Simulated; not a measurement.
Al14GaP16 (cell with a defect)

Input file:

```
crystal:
  lattice:
    - [-5.4711284545, 5.4711284545, -5.4711284545]
    - [5.4711284545, -5.4711284545, -5.4711284545]
    - [-5.4711284545, -5.4711284545, 5.4711284545]
  atoms:
    - { symbol: Ga, position: [0.25, 0.25, 0.5] }
    - { symbol: Al, position: [0.0, 0.25, 0.75] }
    - { symbol: Al, position: [0.75, 0.0, 0.25] }
    - { symbol: Al, position: [0.75, 0.25, 0.0] }
    - { symbol: Al, position: [0.5, 0.0, 0.5] }
    - { symbol: Al, position: [0.25, 0.0, 0.75] }
    - { symbol: Al, position: [0.0, 0.75, 0.25] }
    - { symbol: Al, position: [1.0, 1.0, 1.0] }
    - { symbol: Al, position: [0.75, 0.75, 0.5] }
    - { symbol: Al, position: [0.5, 0.75, 0.75] }
    - { symbol: Al, position: [0.25, 0.5, 0.25] }
    - { symbol: Al, position: [0.25, 0.75, 0.0] }
    - { symbol: Al, position: [0.0, 0.5, 0.5] }
    - { symbol: Al, position: [0.75, 0.5, 0.75] }
    - { symbol: Al, position: [0.5, 0.5, 0.0] }
    - { symbol: P, position: [0.5, 0.0, 0.25] }
    - { symbol: P, position: [0.25, 0.0, 0.5], spin: 0.15 }
    - { symbol: P, position: [0.0, 0.0, 0.75] }
    - { symbol: P, position: [0.75, 0.75, 0.25] }
    - { symbol: P, position: [0.75, 0.0, 0.0] }
    - { symbol: P, position: [0.5, 0.75, 0.5] }
    - { symbol: P, position: [0.25, 0.75, 0.75] }
    - { symbol: P, position: [0.0, 0.5, 0.25] }
    - { symbol: P, position: [0.0, 0.75, 0.0] }
    - { symbol: P, position: [0.75, 0.5, 0.5] }
    - { symbol: P, position: [0.5, 0.5, 0.75], spin: 0.15 }
    - { symbol: P, position: [0.25, 0.25, 0.25], spin: 0.16 }
    - { symbol: P, position: [0.25, 0.5, 0.0] }
    - { symbol: P, position: [0.0, 0.25, 0.5], spin: 0.15 }
    - { symbol: P, position: [0.75, 0.25, 0.75] }
    - { symbol: P, position: [0.5, 0.25, 0.0] }
basis:
  ecutwfc: 420
  xc_grid: 2
kpoints:
  mp_grid: { grid: [2, 2, 2], shift: [0.5, 0.5, 0.5] }
hamiltonian:
  xc: pbesol
scf:
  occupations: { method: gaussian, width: 0.02 }
output:
  forces: true
  stress: false
  eigenvalues: true
  populations: true
  write_density: true
  write_potential: true
  elf: true
  volumetric_format: npy
magnetization:
  spin_polarized: true
relax:
  adjacent_minimum: "off"
  f_tol: 0.02
  max_steps: 60
```

Command:

```sh
dft run input.yaml --threads 4 --pin off --max-ram 10240MiB --backend cpu --events-out ev --progress --plain --runs-dir out
```

The fields are those of the run's last geometry, not of the input's.

Spin-polarised.

The calculation used DFT PBEsol, scalar-relativistic, plane waves, PAW.

Core electrons are frozen (PAW), and the valence fields are smoothed inside the atomic spheres.

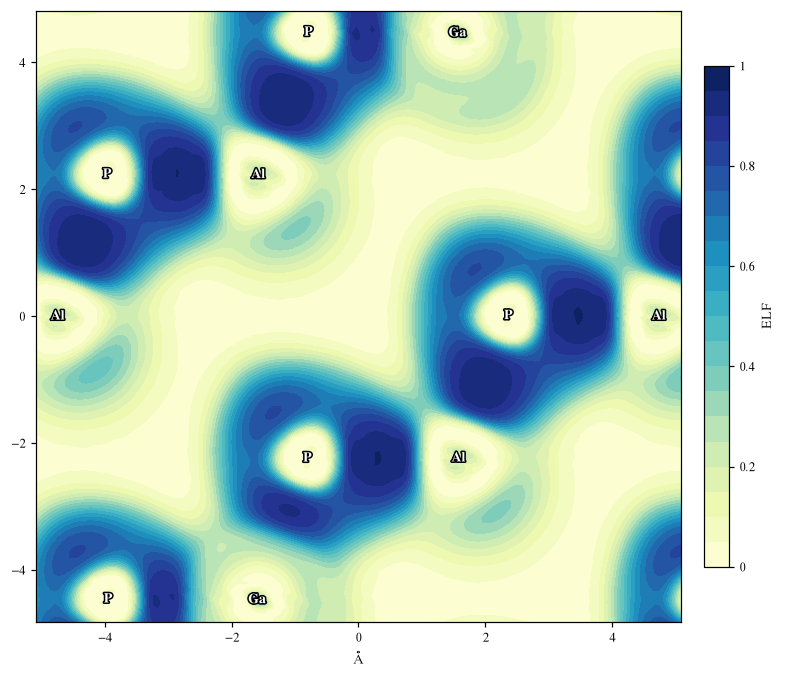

Figure 1. Electron localisation function on the (101̄) plane of the calculation cell.

Question: Interpret the plot.

Answer:
- The plane passes through Ga, Al and P nuclei.
- Ga–P (2.36 Å): the ELF peaks at about 0.90 in the valence shell of P, 0.7 Å from its nucleus, and is about 0.75 at the midpoint.
- Al–P (2.37 Å): the ELF peaks at about 0.95 between the atoms.
- The features right at Ga lie inside the PAW spheres, where the map follows smoothed inner orbitals and isn't to be read closely.

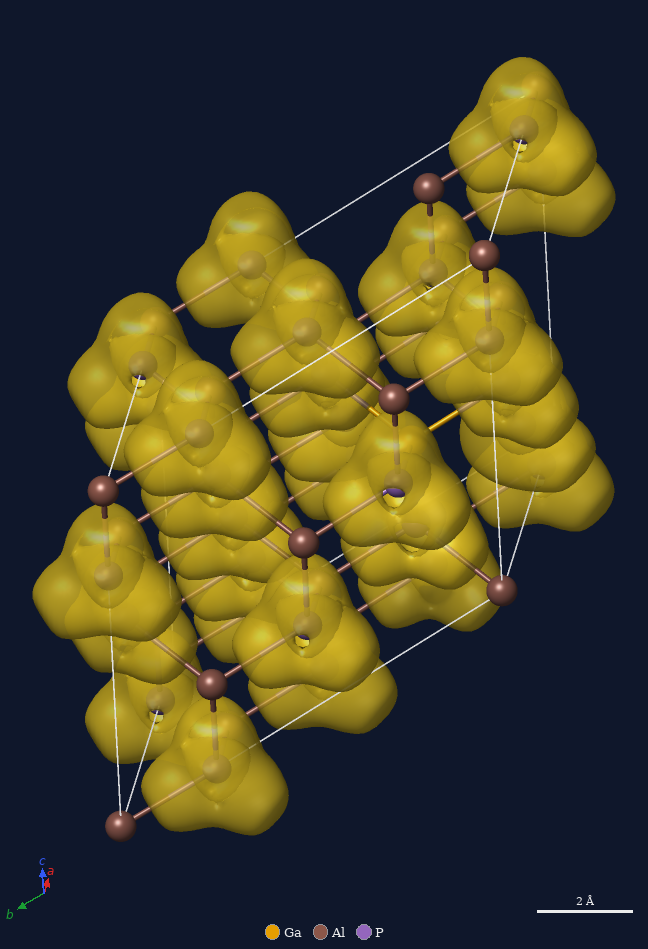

Figure 2. Isosurface of the electron localisation function at 0.7 (yellow), seen at an oblique angle. Only the valence region is drawn (cores and ρ < 0.01 e/Å³ removed). Sticks mark near contacts.

Question: Describe the localisation domains.

Answer: The surface consists of 16 regions on P in which the atom's valence shell and bonds are merged, counted in one cell of 31 atoms. Regions shared between cells count once. Along the contacts the grid gives the following. Ga–P (2.35 Å): the ELF peaks at about 0.90 in the valence shell of P, 0.7 Å from its nucleus, and is about 0.75 at the midpoint. Al–P (2.36 Å): the ELF peaks at about 0.95 between the atoms.

Question: Does the calculation make it a metal, or give it a gap?

Answer: It has no gap at the Fermi level at this level of theory.

Timing: a run of the PBEsol relaxation behind this (31 atoms in its input) needed 60 s on 4 threads of Intel Xeon Platinum 8259CL (Skylake/Cascade Lake), with a peak memory of 1.7 GiB. The host was shared, so the time is rough. The program was a development build.
